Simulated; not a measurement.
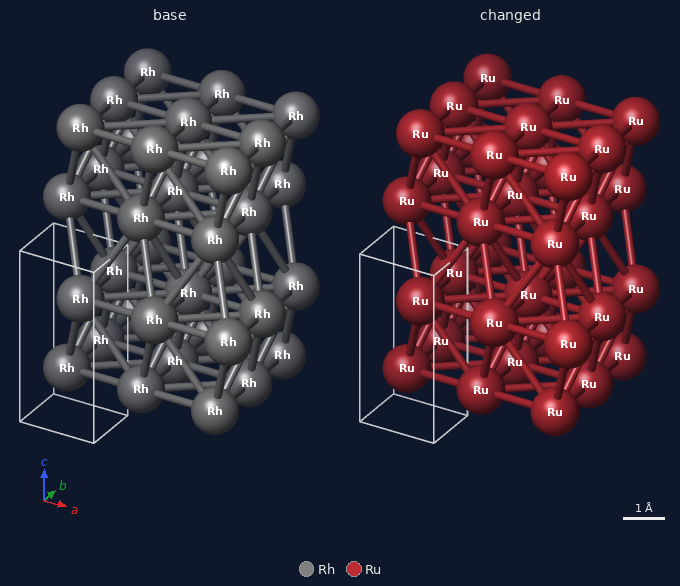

Left: a crystal of Rh (set up in P6_3/mmc). Right: the same structure after one change, at the same scale. Style: ball-and-stick. Shown: the cell of the calculation, repeated 3 × 3 × 2 with one cell outlined, slightly off an axis.

These are results of DFT r2SCAN, scalar-relativistic, plane waves, PAW, not measurements. Settings: plane-wave cutoff 500 eV; k-point mesh 18 × 18 × 10; occupations gaussian; smearing width 0.1 eV; no spin polarisation.

Question: Which change leads from the left to the right?

Answer: Every rhodium atom is replaced by ruthenium, which gives Ru. Cell and atoms are relaxed again (to zero pressure within 0.1 GPa, forces under 0.01 eV/Å).

Question: How do the computed properties respond?

Answer: The volume per atom goes from 13.76 to 13.49 Å³. The volume changes by −2.0 %, with a = b 2.704 → 2.702 Å (0.0 %), c 4.349 → 4.266 Å (−1.9 %). The space group stays P6_3/mmc (No. 194). Both are metals.

Timing: of two of the runs behind this (r2SCAN cell relaxation; inputs of 2 atoms), the shorter took 42 s of wall time and the longer 59 s, on one thread of Arm Neoverse V2 or Intel Xeon Platinum 8375C (Ice Lake). The hosts were shared with other jobs. The program was a development build.
